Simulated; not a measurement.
## C: single-point calculation

System: C (2 atoms in the cell).
Method: DFT PBEsol, scalar-relativistic, plane waves, PAW, no spin polarisation.

The structure derives from a Materials Project entry. It belongs to a series of runs on one base structure; here: bulk in the cell of the (2 0 1) plane. Figures and captions count atoms from 1; the log counts them from 0 in places.

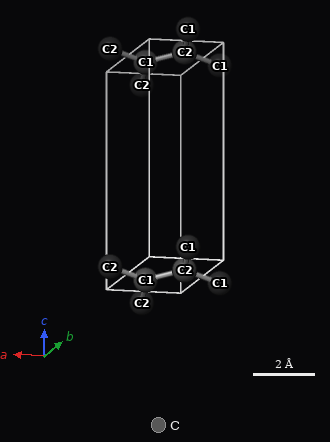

*The structure as given in the input (ball-and-stick view of the cell of the calculation, set on other vectors, seen at an oblique angle; neighbours outside the cell are drawn fainter; atoms are numbered from 1 in the order of the input). An atom can appear more than once, as a periodic image.*

Near neighbours in the periodic cell (some may lie outside the picture): C has 3 C at 1.42 Å.

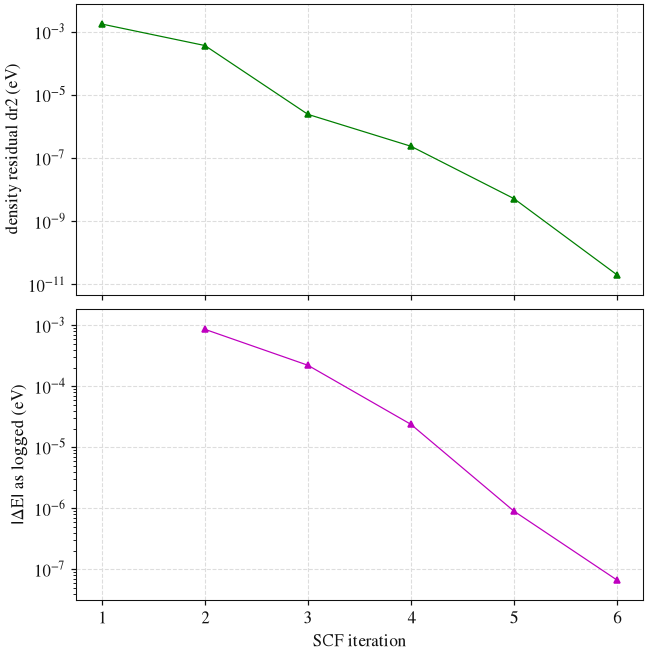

*Convergence of the self-consistent field: density residual dr2 and size of the energy change against the SCF iteration.*

The residual falls at every step.

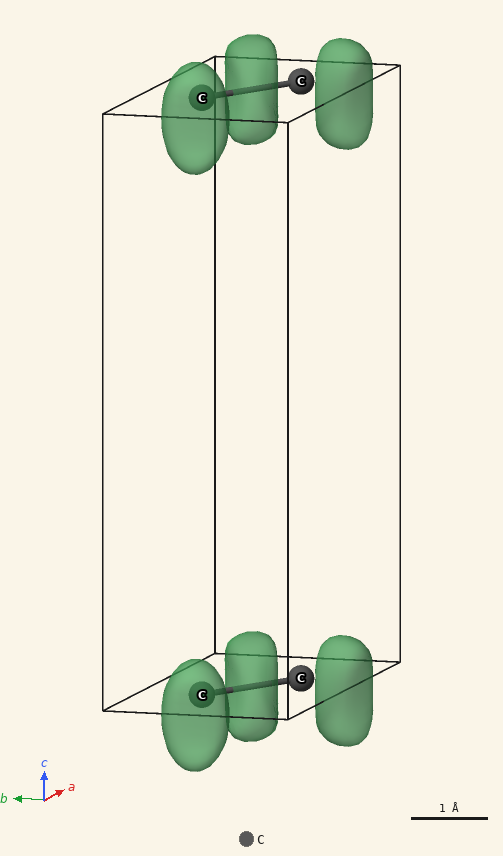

*Isosurface of the ELF at 0.75 (green), seen at an oblique angle. Only the valence region is drawn (cores and ρ < 0.01 e/Å³ removed). Sticks mark near contacts. The outline is the cell set on symmetry axes.*

The ELF exceeds this value in three regions between bonded C–C atoms (shared pairs), counted in one cell of 2 atoms. The plotted fields are those of the smooth pseudo-waves, so they aren't physical inside the PAW spheres.

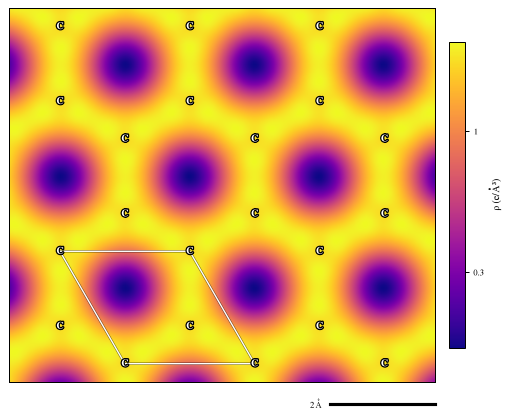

*Valence electron density on the (001) plane of the conventional cell.*

Atoms in the plane: C. C–C (1.42 Å): the density is about 2 e/Å³ at the midpoint. Away from the nuclei the density in this plane falls to 0.16 e/Å³ at its lowest.

The input that produced these results follows, with the program's output.

### Input
```yaml
crystal:
  lattice:
    - [2.4588140226, 0.0, 0.0]
    - [-1.2294070113, 17.1782524199, 0.0]
    - [0.0, -8.4571475695, 1.0564860804]
  atoms:
    - { symbol: C, position: [0.6666666667, 0.3333333333, 0.6666666667] }
    - { symbol: C, position: [0.3333333333, 0.6666666667, 0.3333333333] }
basis:
  ecutwfc: 420
kpoints:
  mp_grid: { grid: [14, 2, 32] }
hamiltonian:
  xc: pbesol
scf:
  occupations: { method: gaussian, width: 0.1 }
output:
  forces: true
  stress: true
  eigenvalues: true
  write_density: true
  write_potential: true
  elf: true
  volumetric_format: npy
```

Run as:
```bash
dft run input.yaml --threads 2 --pin off --max-ram 5120MiB --backend cpu --events-out ev --progress --plain --runs-dir out
```

### Output
```
Warning: crystal.symmetry: narrowed to the stabiliser of the k-point mesh — unitary ops 24 → 2; excluded 22 operations that carry a point of the 14×2×32 mesh (shift [0, 0, 0]) off the mesh (the run samples exactly the mesh kpoints.mp_grid names, as under crystal.symmetry.detect: false, and its converged state has the mesh's symmetry, not the crystal's; ε∞, the Born charges and the force constants of a linear response (`dielectric:` by the response, `phonons.method: dfpt`) are averaged over those of the crystal's operations that the state keeps within a tolerance, where `mesh_tensors`, `unaveraged_element` or `gamma_mean_max_change_ev_ang2` stands beside them; a row that `dielectric.field_direction` solves alone is averaged likewise, with nothing beside; a Γ-centred mesh of equal divisions is mapped onto itself by every operation and keeps the whole group, as does a half-shifted one under kpoints.further_shifts: images)
Engine: dft, x86_64-unknown-linux-gnu
Pseudopotentials: kind: paw
Pseudopotential: C, paw, valence charge 4, recommended cutoff 420 eV (normal), C.paw
Functional definition: PBEsol
  exchange = pbesol_x
  correlation = pbesol_c
Crystal: 2 atoms, lattice volume = 44.624 Å³
Basis set: ecut = 420 eV, 839 PW (Γ), exchange–correlation on 36×240×120 points (8 copies of the dense FFT grid, shifted against one another)
Bands: 8, of which v1, the nominal top of the filled ones, is band 4 counted from 1 (3 counted from 0)
Symmetry: 2 space group operations
k-points: 452 of 896
Non-local potential: C, projectors of the file, l = 0: 2, l = 1: 2, l = 2: 1
PAW form: soft (Blöchl's): semilocal exchange-correlation on the pseudo side does not see the compensation charge
PAW frozen core: C, regenerated for the run's functional, and the local potential with it (the file was generated under x = pbe(κ = 0.804, μ = 0.2195149727645171), c = pbe(β = 0.06672455060314922))
PAW one-centre angular grid: C, 110 points (default); XC on 64 Gauss nodes
Initial density: superposition of atomic densities (neutral atoms: chi_scale 0, normalization atom), corrected by the library's trained network
Initial wavefunctions: pseudopotential atomic-orbital guess
Functional: x = pbesol(κ = 0.804, μ = 0.12345679012345678), c = pbesol(β = 0.046)
SCF iter   1: F=—  HF=-493.373664 eV  |F-HF|=—  |Δ(HF+E_count)|=         —  Δρ=2.73e-3  dr2=1.75e-3  ethr=1.77e-3  ⟨swp⟩=5.8  Hψ=27469  notcnv=0
preconditioner: auto → none  [insulator: Δε(μ)=0.738 eV  Ē_g=16.847 eV  σ=0.100 eV  W_gap=1.00  n_scr=4 (ndim 8)  ℏωp=15.7 eV  f_vac=0.571  D(μ)=0.00/eV (n_scr^D=0)  ε∞_Penn≈1.9]
SCF iter   2: F=—  HF=-493.374522 eV  |F-HF|=—  |Δ(HF+E_count)|=   8.58e-4  Δρ=1.31e-3  dr2=3.66e-4  ethr=2.18e-5  ⟨swp⟩=2.1  Hψ=8935  notcnv=0
SCF iter   3: F=—  HF=-493.374743 eV  |F-HF|=—  |Δ(HF+E_count)|=   2.21e-4  Δρ=8.00e-5  dr2=2.43e-6  ethr=4.58e-6  ⟨swp⟩=2.8  Hψ=6659  notcnv=0
SCF iter   4: F=—  HF=-493.374767 eV  |F-HF|=—  |Δ(HF+E_count)|=   2.38e-5  Δρ=2.23e-5  dr2=2.38e-7  ethr=3.04e-8  ⟨swp⟩=2.0  Hψ=6545  notcnv=0
iter 5 did not close the SCF: its close was put off for the readings that it lacked (scf_convergence_deferred on its scf_iter line)
SCF iter   5: F=-493.374768 eV  HF=-493.374768 eV  |F-HF|=6.46e-8  |Δ(HF+E_count)|=   9.01e-7  Δρ=4.06e-6  dr2=5.25e-9  ethr=2.97e-9  ⟨swp⟩=2.6  Hψ=5406  notcnv=0
SCF iter   6: F=-493.374768 eV  HF=-493.374768 eV  |F-HF|=7.21e-11  |Δ(HF+E_count)|=   6.70e-8  Δρ=2.77e-7  dr2=2.04e-11  ethr=6.56e-11  ⟨swp⟩=7.9  Hψ=26097  notcnv=0
SCF 1 converged in 6 iterations: F = -493.374768 eV  dr2 = 2.04e-11
  greatest PAW one-centre occupation: 0.672 electrons in one spin orbital (limit 2), on the C atom at site 1 (counted from 0), in its partial waves of l = 0
WARN: The output density's exchange-correlation potential varies sharply where the density is thin. Do not read a vacuum level from v_tot or v_xc, or from such a field of the output density. On a cell that repeats whose density bears no net charge and no dipole along the vacuum's axis use v_es (v_loc + v_h of the components); under efield.dipole_correction with no amplitude use v_es + v_field, which holds any external_charges[].barrier, or the levels of the report's work_function block, which leave it out; under a non-zero efield.amplitude the vacuum is tilted and has no level; on a cell that repeats and bears such a dipole with no correction it is tilted too, and efield.dipole_correction with no amplitude gives each side of its ramp a level where efield: is served; in a cell that repeats whose density bears a net charge (total_charge, or a fill off its count) it is curved and has none; of a slab under crystal.periodic whose density bears no net charge use v_es, which has a level on each side, short of where the two are joined; of another it falls or rises all the way out and has none; of a slab beside external_charges read slab_vacuum_level instead, which it has where they leave it neutral. The grid or the basis barely resolves most such structure, and the values can differ between equally converged runs; as a rule a tighter scf.convergence.dr2_threshold does not remove it. Where the density itself ripples (under the LDA too) a higher basis.ecutwfc lessens it. The files hold the spikes' plane waves up to the density's cutoff. Files: v_tot_of_output_density and the like, and their columns of v_z.tsv (output.write_potential); v_xc_of_output_density and the like, and their columns of v_comp_z.tsv (output.write_potential_components). Measured: with its Gaussian average of σ = 0.25 Å subtracted twice, the exchange-correlation potential is over 0.1 eV at 3312 of the grid points where the equally averaged density (valence and model cores) is under 1e-3 e/Å³, and 0.809 eV at the most among them, at an averaged density of 4.7e-6 e/Å³. The input density's (outcome.potential() and, of a run that writes arrays, v_tot and v_xc) is over 0.1 eV, so measured, at 2998 points of its own thin density, 0.680 eV at the most. See output.write_potential in the manual, Limitations
SCF converged after 6 iterations
Free energy (F): -493.374768 eV
Harris-Foulkes:  -493.374768 eV  (|F-HF|=7.21e-11)
Internal energy: -493.374768 eV  (E = F + TS)
E sigma→0 (E₀):  -493.374768 eV
Fermi energy:    0.148451 eV
--- Per-component energies (eV) ---
  E_band       = -72.084778
  E_kinetic    = 181.647192
  E_local      = -1203.486232  (includes V_loc(G=0)·N_el)
  E_nonlocal   = 54.834756
  E_hartree    = 513.525405
  E_xc         = -95.139271
  E_vxc        = -118.221919  (∫ρ·V_xc dr)
  E_paw        = -190.966549  (= ΣΔE_a)
  E_vpaw       = -13.909417  (= ΣTr[D̂ρ^β])
  E_aug_tail   = 0.000016  (compensation charges beyond the density's cutoff)
  E_ewald      = 246.167715
  E_core_change = 0.042201  (= ΣΔE_core)
  E_smearing   = -0.000000  (= −TS)
  E_closure    = 0.000000  (closes the sum)
  Σ components = -493.374768   (vs F -493.374768, Δ=0.00e0)
--- Forces (eV/Å), atoms counted from 1 ---
  atom   1  C     -0.00898002    -0.00442972    -0.03538127
  atom   2  C      0.00898002     0.00442972     0.03538127
  max |Σ_I F_I| component: 0.00e0 eV/Å
--- Stress (GPa, compression-positive) ---
        0.124669       0.002916       0.023603
        0.002916      -0.002531      -0.016409
        0.023603      -0.016406      -0.133029
  P = ⅓ Tr σ = -0.0036 GPa (-0.036 kbar)
--- Band table (eV; the first three rows and the last of 452) ---
  k-point 0: bands = ["-19.4022", "-7.5581", "-2.8545", "-2.8529", "3.2613", "5.6321", "7.1810", "8.5024"]
  k-point 1: bands = ["-19.3095", "-7.4466", "-3.2287", "-3.0543", "3.3905", "5.7367", "7.3223", "8.5518"]
  k-point 2: bands = ["-19.0318", "-7.1138", "-4.2406", "-3.5699", "3.7783", "6.0529", "7.7389", "8.5996"]
  k-point 451: bands = ["-14.0883", "-13.1488", "-6.2854", "-2.2296", "1.8101", "7.5789", "11.7070", "11.8737"]
```

### Summary

- outcome: converged
- space group (tolerance 0.01 Å): P6/mmm (191)
- electrons treated: 8
- free energy: −493.3748 eV
- Fermi energy: 0.148 eV
- gap on the k-point mesh: 0.74 eV
- pressure: 0.00 GPa
- largest force (length of the vector): 0.037 eV/Å
- hardware: 2 threads of Intel Xeon (Sapphire Rapids), 192 GiB of memory available, shared host
- wall time: 10 s (CPU time 18 s)
- peak memory: 0.59 GiB

The program warns: the k-point mesh lowers the symmetry that the run can use; the exchange-correlation potential is rough where the density is thin. The mesh needn't hold the band edges, so the true gap of this method can differ. The k-point mesh may be coarse for a cell of this size, so the results may not be converged.
